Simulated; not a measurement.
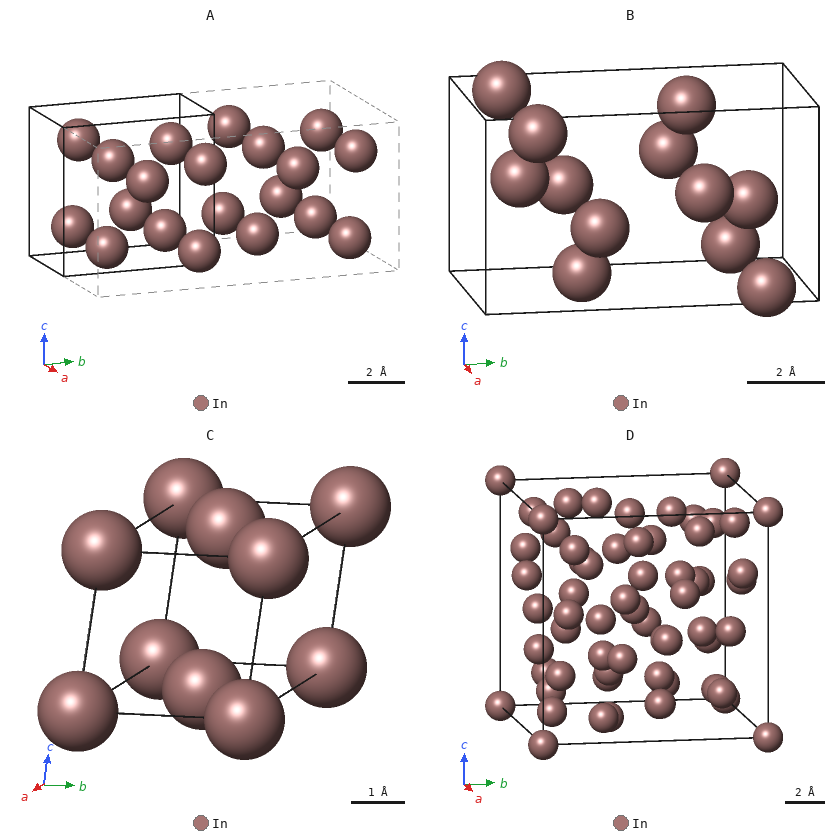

Four structures of In, each relaxed to rest (conventional cells in solid outline, small ones repeated, each panel with its own scale). Method: DFT PBE, scalar-relativistic, plane waves, PAW, without spin polarisation.

Name the structure in each panel.

A: 4 atoms a cell on a base-centred orthorhombic lattice, Cmcm; B: 8 atoms a cell on a base-centred orthorhombic lattice, Cmce; C: 2 atoms a cell on a base-centred monoclinic lattice, C2/m; D: 58 atoms a cell on a body-centred cubic lattice, I-43m.

Rank them by energy, lowest first.

C, then A (+9 meV/atom), D (+17 meV/atom) and B (+67 meV/atom), energies at zero smearing.

Collect the results in a table.

| panel | structure | E − E(lowest) (meV/atom) | volume (Å³/atom) | gap (eV) |
| --- | --- | --- | --- | --- |
| C | C2/m | 0 | 27.5 | metal |
| A | Cmcm | 9 | 27.7 | metal |
| D | I-43m | 17 | 27.9 | metal |
| B | Cmce | 67 | 30.5 | metal |

Some of these may be structure types tried for this composition rather than known phases, and the most stable form need not be among them. Gaps are taken on the k-mesh, the band path or extra points of each run.

Timing: 4 timed runs behind this (PBE cell relaxation; inputs of 2 to 29 atoms) needed 2.8 to 7 min of wall time each, on 1 to 4 threads of Intel Xeon 6975P-C (Granite Rapids), where recorded. Some hosts were shared with other jobs. The program was a development build.
